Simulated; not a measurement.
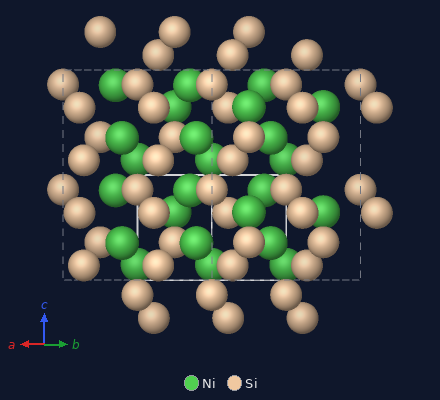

SiNi (P2_13, No. 198): the input geometry of an electronic-structure calculation (not necessarily at equilibrium).

```yaml
crystal:
  lattice:
    - [4.49678, 0.00000, 0.00000]
    - [0.00000, 4.49678, 0.00000]
    - [0.00000, 0.00000, 4.49678]
  atoms:
    - { symbol: Ni, position: [0.14700, 0.14700, 0.14700] }
    - { symbol: Ni, position: [0.35300, 0.85300, 0.64700] }
    - { symbol: Ni, position: [0.64700, 0.35300, 0.85300] }
    - { symbol: Ni, position: [0.85300, 0.64700, 0.35300] }
    - { symbol: Si, position: [0.86010, 0.86010, 0.86010] }
    - { symbol: Si, position: [0.63990, 0.13990, 0.36010] }
    - { symbol: Si, position: [0.36010, 0.63990, 0.13990] }
    - { symbol: Si, position: [0.13990, 0.36010, 0.63990] }
```

What will a HAADF-like image along [110] show? The image is simulated as a sum over atoms of Z^1.6, blurred by a 0.50 Å probe (no channelling).

The columns repeat on a rectangular net of 3.18 × 4.50 Å (plane group pg). The brightest columns hold 1 Ni per repeat; in falling brightness follow 1 Si (about 35 %). Brightness is counted from the darkest point of the image. The closest visible columns (Ni and Si) are 0.89 Å apart in projection. Along the beam the structure repeats every 6.36 Å (by the cell; the image doesn't show it).

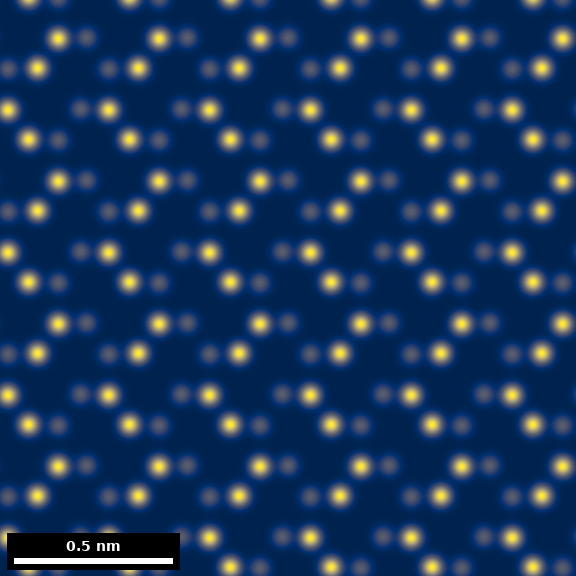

The simulated image.

The calculation behind this (8 atoms in its input) took 14 s of wall time on 2 threads (processor not recorded). The program was a development build.
